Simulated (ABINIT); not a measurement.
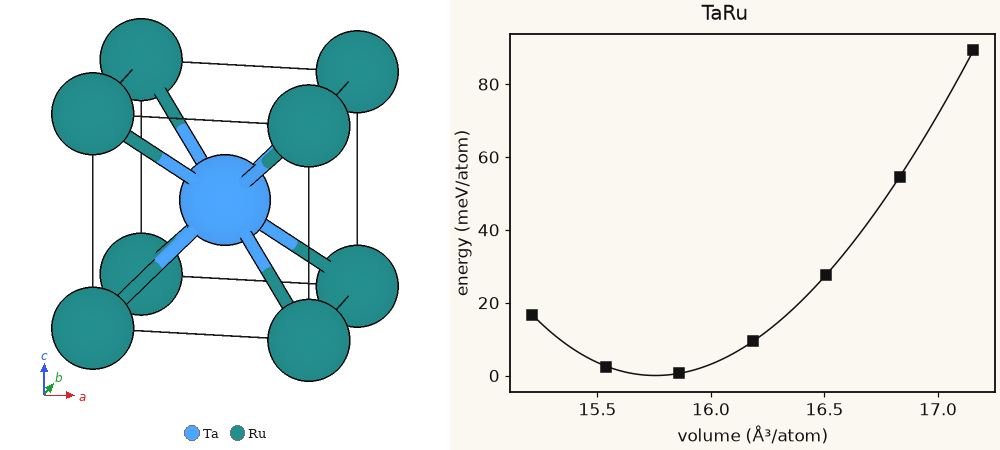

The picture above shows the energy against volume for TaRu, space group Pm-3m (No. 221). The conventional cell is drawn beside the plot.

Structure:
```yaml
crystal:
  lattice:
    - [3.18700, 0.00000, 0.00000]
    - [0.00000, 3.18700, 0.00000]
    - [0.00000, 0.00000, 3.18700]
  atoms:
    - { symbol: Ta, position: [0.50000, 0.50000, 0.50000] }
    - { symbol: Ru, position: [0.00000, 0.00000, 0.00000] }
```

How it was computed, with ABINIT 10.8.3: plane-wave DFT, no spin polarisation; energies at scaled volumes of the given cell, shape and fractions fixed, counted from the fit's minimum, third-order Birch-Murnaghan fit. Level: r2SCAN.

```
         setting                      value
          k mesh                      8×8×8
     occupations                Fermi–Dirac
  smearing width                    0.05 eV
      potentials           JTH PAW PBE v2.0
     wave cutoff                   625.9 eV
program settings  ecut fine grid 1224.51 eV
```

This calculation gives: equilibrium volume 15.76 Å³/atom and bulk modulus 269 GPa.

Now the level changes from r2SCAN to PBEsol. The second calculation uses wave cutoff 517.0163 eV. How do these quantities change?

The equilibrium volume falls from 15.76 to 15.52 Å³/atom (−1.5 %) and the bulk modulus hardly changes (269 and 272 GPa).

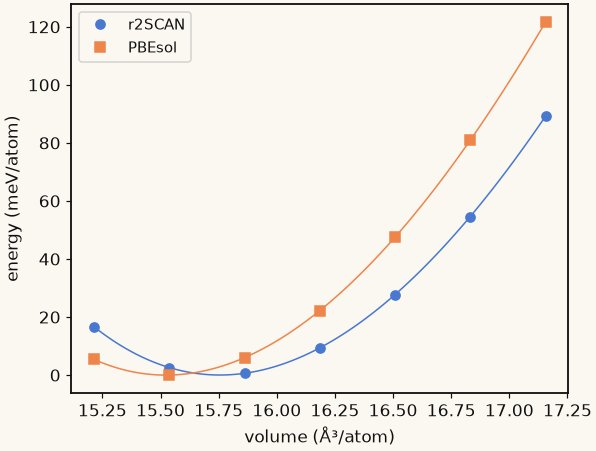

The two results together.

For both, limits of the calculation: pressures at fixed basis lie under the slope of the energies.

V0 and the bulk modulus come from third-order Birch–Murnaghan fits.

Wall-clock times with 2 atoms in the input: PBEsol equation of state, 2.6 min; r2SCAN equation of state, 9.9 min. They ran on one thread of Arm Neoverse V1. Launch command: `abinit run.abi > log 2>&1`. This isn't a like-for-like benchmark. The hosts were shared with other jobs, which can slow a run.
